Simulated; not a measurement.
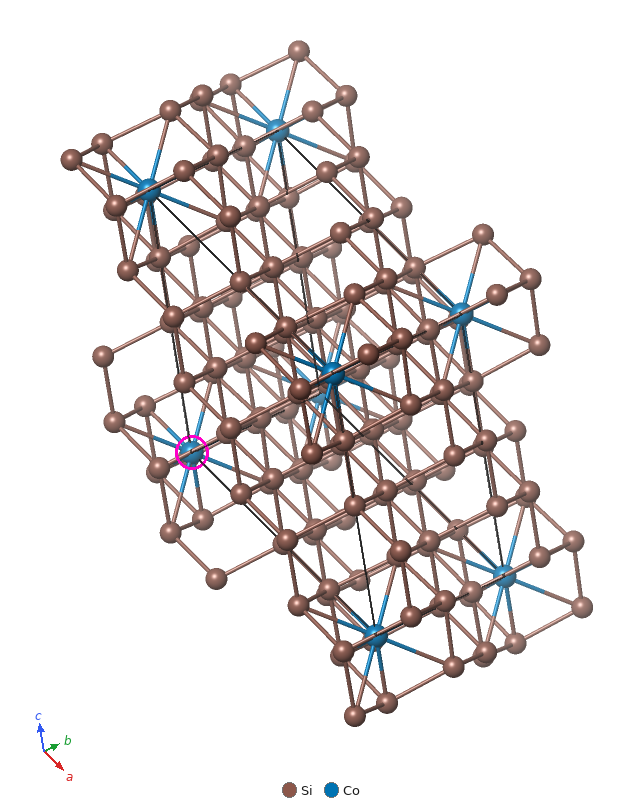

Drawn in the ball-and-stick manner and seen slightly off an axis. Thin lines show the simulation cell, with boundary atoms drawn in all their periodic places. Bonded atoms from the next cells complete the picture.

Sticks mark Co–Si up to 3.08 Å, Si–Si up to 2.58 Å (cut-off distances).

The composition is CoSi₃₂.

**What extended units do the bonds make?**

The bonds build a three-dimensional framework.

**What sits at the ringed site, and what is around it?**

It is the only cobalt atom in the cell, bonded to ten Si.

Its origin is a structure listed in the Materials Project, repeated into a supercell with a point defect put in. Later steps of the study changed the cell or its atoms. It was the input of a calculation with the program.

The PBEsol path search behind this (33 atoms in its input) took 5.8 min (wall time) on 8 threads of Intel Xeon Platinum 8259CL (Skylake/Cascade Lake), with a peak memory of 4.2 GiB. The host was shared with other jobs. The program was a development build.
